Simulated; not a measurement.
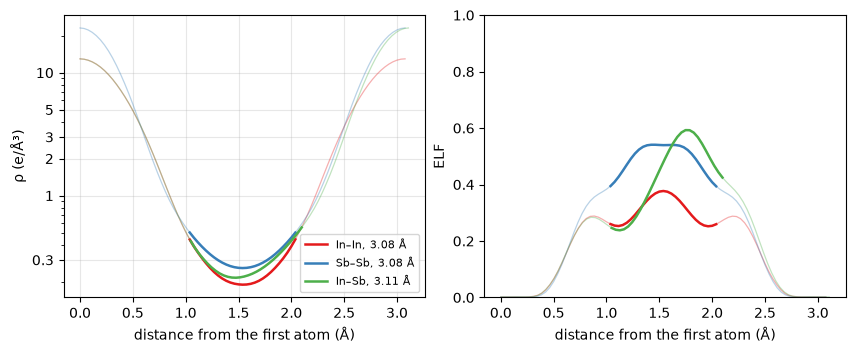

Figure. InSb. Valence charge density (pseudo) and ELF along straight lines between neighbouring atoms. Thin, pale parts lie inside the atomic spheres.

Space group Amm2; a structure from a database of computed crystals, not necessarily the ambient phase; changed on purpose from its base cell (all In atoms moved +0.050 Å, as atom 1 along Cartesian [1 1 0]).

Method: DFT PBE, scalar-relativistic, plane waves, PAW.

Core electrons are frozen (PAW), and the valence fields are smoothed inside the atomic spheres.

```yaml
crystal:
  lattice:
    - [0.00000, 0.00000, 6.21547]
    - [3.07666, -3.07666, 0.00000]
    - [3.07666, 3.07666, 0.00000]
  atoms:
    - { symbol: In, position: [0.00000, 0.00000, 0.01149] }
    - { symbol: In, position: [0.00000, 0.50000, 0.51149] }
    - { symbol: Sb, position: [0.50000, 0.00000, 0.00000] }
    - { symbol: Sb, position: [0.50000, 0.50000, 0.50000] }
```

Question: What can be read from the curves?

Answer: In–In (3.08 Å): ρ is about 0.19 e/Å³ halfway; the ELF is about 0.40 at the midpoint (no localised pair shows between them).
Sb–Sb (3.08 Å): ρ is about 0.26 e/Å³ halfway; the ELF reaches about 0.55 near the midpoint.
In–Sb (3.11 Å): the density is about 0.22 e/Å³ at the midpoint; the ELF is about 0.50 at the midpoint.

The PBE single point behind this (2 atoms in its input) took 96 s (wall time) on one thread of AMD EPYC (Zen 3), with a peak memory of 0.66 GiB. Command: `dft run input.yaml --threads 1 --pin off --max-ram 2560MiB --backend cpu --events-out ev --progress --plain --runs-dir out`. The host was shared, and the program was a development build.
